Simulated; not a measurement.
Run report: HfO2, single-point calculation (part 1 of 2)

HfO2 (27 atoms in the cell), computed with DFT, PBEsol, plane waves, PAW, no spin polarisation.

The structure derives from an entry of the Crystallography Open Database. Figures and captions count atoms from 1; the log counts them from 0 in places.

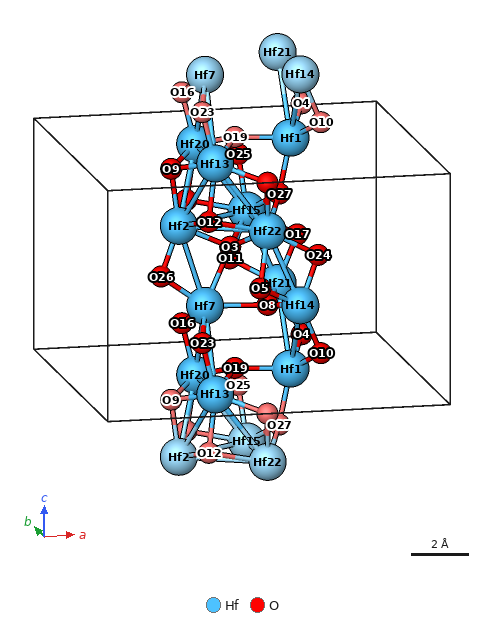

Fig. 1: The input geometry (ball-and-stick view of the cell of the calculation, with the vacuum cut short, seen slightly off an axis; neighbours outside the cell are drawn fainter; atoms are numbered from 1 in the order of the input). An atom can appear more than once, as a periodic image.

Summary

- outcome: converged
- electrons treated: 342
- free energy: −150509.6118 eV
- Fermi energy: −0.415 eV
- gap on the k-point mesh: 3.50 eV
- largest force (length of the vector): 0.019 eV/Å
- hardware: 4 threads of Intel Xeon @ 2.90GHz (Ice Lake), 192 GiB of memory available, shared host
- wall time: 24 s (CPU time 92 s)
- peak memory: 3.3 GiB

Remarks

Settings noted for this run: scf.n_extra_bands set to 32. Spin–orbit coupling is left out, which matters for Hf.

Input
```yaml
crystal:
  lattice:
    - [14.1, 0.0, 0.0]
    - [0.0, 12.9, 0.0]
    - [0.0, 0.0, 8.4165934657]
  atoms:
    - { symbol: Hf, position: [0.6375702533, 0.5, 0.0256345022] }
    - { symbol: Hf, position: [0.3489933626, 0.5, 0.6678492662] }
    - { symbol: O, position: [0.4818083838, 0.5, 0.5663461237] }
    - { symbol: O, position: [0.6912324159, 0.6209610673, 0.1289982883] }
    - { symbol: O, position: [0.5200283401, 0.3073408693, 0.447701371] }
    - { symbol: O, position: [0.3973759102, 0.6405875914, 0.7284330496] }
    - { symbol: Hf, position: [0.4166633902, 0.5, 0.3161826638] }
    - { symbol: O, position: [0.5783775429, 0.5, 0.306649025] }
    - { symbol: O, position: [0.3291776843, 0.5, 0.9163446613] }
    - { symbol: O, position: [0.6912324159, 0.3790389327, 0.1289982883] }
    - { symbol: O, position: [0.5200283401, 0.6926591307, 0.447701371] }
    - { symbol: O, position: [0.3973759102, 0.3594124086, 0.7284330496] }
    - { symbol: Hf, position: [0.4170105095, 0.3740243363, -0.0253348065] }
    - { symbol: Hf, position: [0.6337336844, 0.3570021262, 0.3483886407] }
    - { symbol: Hf, position: [0.5513589773, 0.6315416891, 0.673496456] }
    - { symbol: O, position: [0.3831732483, 0.627835514, 0.2001423954] }
    - { symbol: O, position: [0.6816223729, 0.631382867, 0.5587053894] }
    - { symbol: O, position: [0.54022901, 0.3167586037, 0.9005454137] }
    - { symbol: O, position: [0.4932336432, 0.5, 0.0407639898] }
    - { symbol: Hf, position: [0.4170105095, 0.6259756637, -0.0253348065] }
    - { symbol: Hf, position: [0.6337336844, 0.6429978738, 0.3483886407] }
    - { symbol: Hf, position: [0.5513589773, 0.3684583109, 0.673496456] }
    - { symbol: O, position: [0.3831732483, 0.372164486, 0.2001423954] }
    - { symbol: O, position: [0.6816223729, 0.368617133, 0.5587053894] }
    - { symbol: O, position: [0.54022901, 0.6832413963, 0.9005454137] }
    - { symbol: O, position: [0.3030367728, 0.5, 0.4522857801] }
    - { symbol: O, position: [0.6082003757, 0.5, 0.7857915925] }
basis:
  ecutwfc: 420
kpoints:
  mp_grid: { grid: [1, 1, 4] }
hamiltonian:
  xc: pbesol
scf:
  occupations: { method: gaussian, width: 0.05 }
  n_extra_bands: 32
output:
  forces: true
  eigenvalues: true
  stress: true
```

Run as:
```bash
dft run input.yaml --threads 4 --pin off --max-ram 11264MiB --backend cpu --events-out ev --progress --plain --runs-dir out
```

What the program printed
```
scf.n_extra_bands = 32 over 171 filled bands (N_el = 342.0): the run solves 203 bands
Engine: dft, x86_64-unknown-linux-gnu
Pseudopotentials: kind: paw
Pseudopotential: Hf, paw, valence charge 26, recommended cutoff 420 eV (normal), Hf.paw
Pseudopotential: O, paw, valence charge 6, recommended cutoff 420 eV (normal), O.paw
Functional definition: PBEsol
  exchange = pbesol_x
  correlation = pbesol_c
Crystal: 27 atoms, lattice volume = 1530.894 Å³
Basis set: ecut = 420 eV, 29909 PW (Γ), exchange–correlation on 192×180×120 points (8 copies of the dense FFT grid, shifted against one another)
Bands: 203, of which v1, the nominal top of the filled ones, is band 171 counted from 1 (170 counted from 0)
Symmetry: 2 space group operations
Space group: Pm (ITA 6), of the structure as read, at distance tolerance 1.2e-4 Å
k-points: 3 of 4 (time reversal used)
Non-local potential: Hf, projectors of the file, l = 0: 3, l = 1: 2, l = 2: 2, l = 3: 3
Non-local potential: O, projectors of the file, l = 0: 2, l = 1: 2, l = 2: 1
PAW form: soft (Blöchl's): semilocal exchange-correlation on the pseudo side does not see the compensation charge
PAW frozen core: Hf, regenerated for the run's functional, and the local potential with it (the file was generated under x = pbe(κ = 0.804, μ = 0.2195149727645171), c = pbe(β = 0.06672455060314922))
PAW frozen core: O, regenerated for the run's functional, and the local potential with it (the file was generated under x = pbe(κ = 0.804, μ = 0.2195149727645171), c = pbe(β = 0.06672455060314922))
PAW one-centre angular grid: Hf, 590 points (default); XC on 64 Gauss nodes
PAW one-centre angular grid: O, 110 points (default); XC on 64 Gauss nodes
Initial density: superposition of atomic densities (neutral atoms: chi_scale 0, normalization atom), corrected by the library's trained network
Initial wavefunctions: pseudopotential atomic-orbital guess
Functional: x = pbesol(κ = 0.804, μ = 0.12345679012345678), c = pbesol(β = 0.046)
SCF iter   1: F=—  HF=-150509.716234 eV  |F-HF|=—  |Δ(HF+E_count)|=         —  Δρ=6.73e-3  dr2=6.80e-1  ethr=1.77e-3  ⟨swp⟩=6.7  Hψ=2323  notcnv=0  defer=21
preconditioner: auto → Resta (q_TF=auto, 2.125 Å⁻¹)  ε∞=2.0  [insulator: Δε(μ)=3.437 eV  Ē_g=16.793 eV  σ=0.050 eV  W_gap=1.00  n_scr=244 (ndim 8)  ℏωp=17.1 eV  f_vac=0.740  D(μ)=0.00/eV (n_scr^D=0)  ε∞_Penn≈2.0  vacuum switching on, ρ_ref=2.0e-2 e/Å³]
SCF iter   2: F=—  HF=-150509.629434 eV  |F-HF|=—  |Δ(HF+E_count)|=   8.68e-2  Δρ=3.25e-3  dr2=1.48e-1  ethr=1.99e-4  ⟨swp⟩=3.0  Hψ=1143  notcnv=0  defer=75
SCF iter   3: F=—  HF=-150509.604638 eV  |F-HF|=—  |Δ(HF+E_count)|=   2.48e-2  Δρ=1.00e-3  dr2=1.39e-2  ethr=4.31e-5  ⟨swp⟩=2.0  Hψ=960  notcnv=0  defer=75
SCF iter   4: F=—  HF=-150509.610728 eV  |F-HF|=—  |Δ(HF+E_count)|=   6.09e-3  Δρ=4.64e-4  dr2=3.59e-3  ethr=4.06e-6  ⟨swp⟩=2.0  Hψ=937  notcnv=0  defer=75
SCF iter   5: F=—  HF=-150509.611780 eV  |F-HF|=—  |Δ(HF+E_count)|=   1.05e-3  Δρ=1.96e-4  dr2=5.30e-4  ethr=1.05e-6  ⟨swp⟩=2.0  Hψ=939  notcnv=0  defer=75
SCF iter   6: F=—  HF=-150509.611798 eV  |F-HF|=—  |Δ(HF+E_count)|=   1.76e-5  Δρ=5.36e-5  dr2=2.84e-5  ethr=1.55e-7  ⟨swp⟩=2.0  Hψ=939  notcnv=0  defer=75
SCF iter   7: F=—  HF=-150509.611805 eV  |F-HF|=—  |Δ(HF+E_count)|=   7.12e-6  Δρ=2.72e-5  dr2=8.38e-6  ethr=8.29e-9  ⟨swp⟩=2.3  Hψ=1068  notcnv=0  defer=75
SCF iter   8: F=—  HF=-150509.611810 eV  |F-HF|=—  |Δ(HF+E_count)|=   5.12e-6  Δρ=9.07e-6  dr2=1.09e-6  ethr=2.45e-9  ⟨swp⟩=2.0  Hψ=939  notcnv=0  defer=75
SCF iter   9: F=—  HF=-150509.611811 eV  |F-HF|=—  |Δ(HF+E_count)|=   1.47e-6  Δρ=4.03e-6  dr2=1.91e-7  ethr=3.20e-10  ⟨swp⟩=2.7  Hψ=1025  notcnv=0  defer=75
SCF iter  10: F=-150509.611812 eV  HF=-150509.611812 eV  |F-HF|=2.19e-8  |Δ(HF+E_count)|=   3.92e-7  Δρ=1.40e-6  dr2=2.47e-8  ethr=2.92e-11  ⟨swp⟩=17.7  Hψ=3169  notcnv=0
SCF 1 converged in 10 iterations: F = -150509.611812 eV  dr2 = 2.47e-8
  greatest PAW one-centre occupation: 0.999 electrons in one spin orbital (limit 2), on the Hf atom at site 6 (counted from 0), in its partial waves of l = 3
```

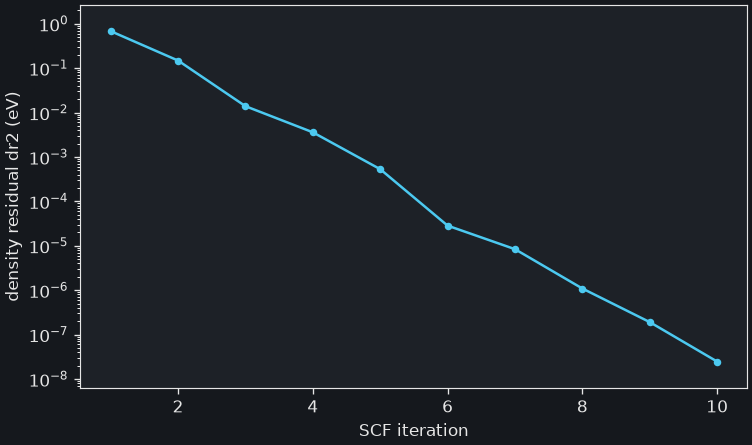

Fig. 2: Convergence of the self-consistent field: density residual dr2 against the SCF iteration. The residual falls at every step.

```
SCF converged after 10 iterations
Free energy (F): -150509.611812 eV
Harris-Foulkes:  -150509.611812 eV  (|F-HF|=2.19e-8)
Internal energy: -150509.611812 eV  (E = F + TS)
E sigma→0 (E₀):  -150509.611812 eV
Fermi energy:    -0.414993 eV
--- Per-component energies (eV) ---
  E_band       = -5532.250675
  E_kinetic    = 6941.650713
  E_local      = -251671.255957  (includes V_loc(G=0)·N_el)
  E_nonlocal   = -10262.318296
  E_hartree    = 120693.888790
  E_xc         = -3982.377618
  E_vxc        = -4064.844040  (∫ρ·V_xc dr)
  E_paw        = -64009.270657  (= ΣΔE_a)
  E_vpaw       = 12136.727243  (= ΣTr[D̂ρ^β])
  E_aug_tail   = 0.044048  (compensation charges beyond the density's cutoff)
  E_ewald      = 51768.132157
  E_core_change = 11.895007  (= ΣΔE_core)
  E_smearing   = -0.000000  (= −TS)
  E_closure    = -0.000000  (closes the sum)
  Σ components = -150509.611812   (vs F -150509.611812, Δ=0.00e0)
--- Forces (eV/Å), atoms counted from 1 ---
  atom   1  Hf     0.00329128     0.00000000    -0.00333406
  atom   2  Hf    -0.00762117     0.00000000    -0.01704192
  atom   3  O     -0.01350416     0.00000000     0.00586038
  atom   4  O      0.00019309    -0.00271336    -0.00042545
  atom   5  O      0.00967821    -0.00199640     0.00499866
  atom   6  O      0.00217902     0.00334374    -0.00096347
  atom   7  Hf     0.00938260     0.00000000     0.01361780
  atom   8  O     -0.01087014     0.00000000    -0.00884315
  atom   9  O      0.00356611     0.00000000     0.00520112
  atom  10  O      0.00019309     0.00271336    -0.00042545
  atom  11  O      0.00967821     0.00199640     0.00499866
  atom  12  O      0.00217902    -0.00334374    -0.00096347
  atom  13  Hf    -0.00468813     0.00513173    -0.00235989
  atom  14  Hf     0.00184964    -0.00359760    -0.00121298
  atom  15  Hf    -0.00276382     0.00597566    -0.00198311
  atom  16  O     -0.00299021    -0.00041549    -0.00349870
  atom  17  O     -0.00455712     0.00103707     0.00349280
  atom  18  O      0.00081844    -0.00149504    -0.00033387
  atom  19  O     -0.00083221     0.00000000     0.00625188
  atom  20  Hf    -0.00468813    -0.00513173    -0.00235989
  atom  21  Hf     0.00184964     0.00359760    -0.00121298
  atom  22  Hf    -0.00276382    -0.00597566    -0.00198311
  atom  23  O     -0.00299021     0.00041549    -0.00349870
  atom  24  O     -0.00455712    -0.00103707     0.00349280
  atom  25  O      0.00081844     0.00149504    -0.00033387
  atom  26  O      0.00540915     0.00000000     0.00326399
  atom  27  O      0.01170103     0.00000000    -0.00037855
  max |Σ_I F_I| component: 3.93e-5 eV/Å
--- Stress (GPa, compression-positive) ---
       -0.001835       0.000000       0.000698
        0.000000       0.008744       0.000000
        0.000698       0.000000      -0.019170
  P = ⅓ Tr σ = -0.0041 GPa (-0.041 kbar)
--- Band table (eV) ---
```
